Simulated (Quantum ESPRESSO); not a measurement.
# CoO: 7 runs along one coordinate

System: CoO (Fm-3m, 2 atoms in the cell).
Method: Kohn-Sham DFT of a periodic cell, PBE, SSSP 1.3 efficiency PBE, spin-polarised (Quantum ESPRESSO 7.5).

The 7 runs differ only in the geometry, by an even scaling of the cell at fixed fractional positions. The structure derives from an entry of the Crystallography Open Database.

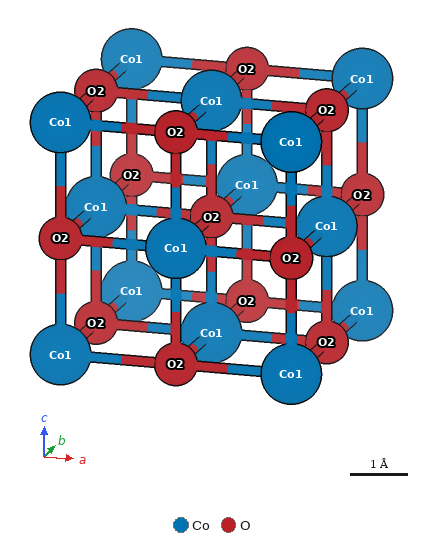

Figure 1. The structure of run 4 (ball-and-stick view of the cell 4 times as large as that of the calculation, set on its symmetry axes, seen slightly off an axis; atoms are numbered from 1 in the order of the input).

**Input of run 4**
```
&CONTROL
  calculation = 'scf'
  prefix = 'pwscf'
  outdir = './tmp'
  pseudo_dir = './pseudo'
  tprnfor = .true.
  tstress = .true.
  disk_io = 'nowf'
/
&SYSTEM
  ibrav = 0
  nat = 2
  ntyp = 2
  ecutwfc = 55
  ecutrho = 440
  nbnd = 21
  occupations = 'smearing'
  smearing = 'fd'
  degauss = 0.00367493
  nspin = 2
  starting_magnetization(1) = 0.1176
  starting_magnetization(2) = 0
/
&ELECTRONS
  conv_thr = 4d-10
  electron_maxstep = 120
  mixing_beta = 0.3
/
ATOMIC_SPECIES
Co    58.9332 Co_pbe_v1.2.uspp.F.UPF
O     15.9990 O.pbe-n-kjpaw_psl.0.1.UPF
CELL_PARAMETERS angstrom
   0.0000000000    2.1315000000    2.1315000000
   2.1315000000    0.0000000000    2.1315000000
   2.1315000000    2.1315000000    0.0000000000
ATOMIC_POSITIONS crystal
Co     0.0000000000    0.0000000000    0.0000000000
O      0.5000000000    0.5000000000    0.5000000000
K_POINTS automatic
11 11 11 0 0 0
```

Command:
```bash
OMP_NUM_THREADS=1 pw.x -in pw.in > pw.out
```

Run 2 differs from it as follows:
```diff
-   0.0000000000    2.1315000000    2.1315000000
-   2.1315000000    0.0000000000    2.1315000000
-   2.1315000000    2.1315000000    0.0000000000
+   0.0000000000    2.1026924146    2.1026924146
+   2.1026924146    0.0000000000    2.1026924146
+   2.1026924146    2.1026924146    0.0000000000
```

**Results, with one run withheld**

| run | volume per atom (Å³) | free energy per atom, from the lowest run given (meV) | pressure (GPa) |
| --- | --- | --- | --- |
| 1 | 9.103 | 14.99 | 9.91 |
| 2 | 9.297 | ? | ? |
| 3 | 9.490 | 0.28 | 1.79 |
| 4 | 9.684 | 0.00 | −1.88 |
| 5 | 9.878 | 4.01 | −5.26 |
| 6 | 10.071 | 11.91 | −8.34 |
| 7 | 10.265 | 23.35 | −11.11 |

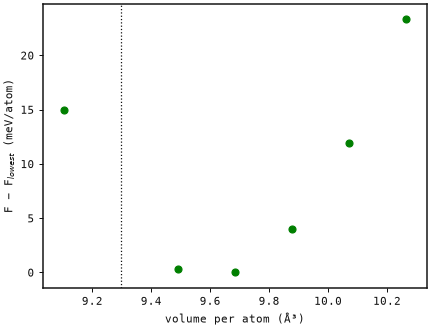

Figure 2. Free energy per atom of the runs given; the dotted line marks run 2.

Estimate the energy of run 2 from the others.

A cubic polynomial in V^(−2/3) (the Birch–Murnaghan form), fitted to the 6 runs given, misses them by at most 0.03 meV per atom. With x = V^(−2/3) − 0.21932 Å⁻², it reads F = 0.69026 − 1052.9 x + 2.5059e+05 x² − 4.3508e+05 x³ (meV per atom). At run 2 it gives 5.10 meV per atom, and the run itself gives 5.20. The slope of the fit gives a pressure −dF/dV of 6.03 GPa there, and the run prints 5.75 GPa. The two needn't agree exactly: the fit is approximate, and the printed stress carries an error of its own. The fit has its minimum at 9.597 Å³ per atom, where V d²F/dV² gives 180 GPa: the bulk modulus at this level, since symmetry fixes the shape and the positions.

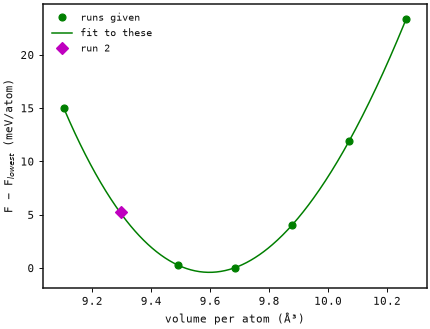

Figure 3. The fit and the withheld run.

**Some lines of the output (run 2)**
```
[...]
     total energy              =    -340.08623808 Ry
     total energy              =    -340.08628735 Ry
     total energy              =    -340.08624577 Ry
     total energy              =    -340.08633751 Ry
     total energy              =    -340.08634934 Ry
     total energy              =    -340.08635306 Ry
     total energy              =    -340.08635319 Ry
     total energy              =    -340.08635328 Ry
     total energy              =    -340.08635329 Ry
     the Fermi energy is    14.6709 ev
!    total energy              =    -340.08635329 Ry
     The total energy is F=E-TS. E is the sum of the following terms:
     Computing stress (Cartesian axis) and pressure
          total   stress  (Ry/bohr**3)                   (kbar)     P=       57.47
```

Time and hardware: 7 timed runs behind this (PBE single point; inputs of 2 atoms) took 48 to 68 s of wall time each (median 52 s), on one thread of Arm Neoverse V2. The hosts were shared with other jobs, which can slow a run.
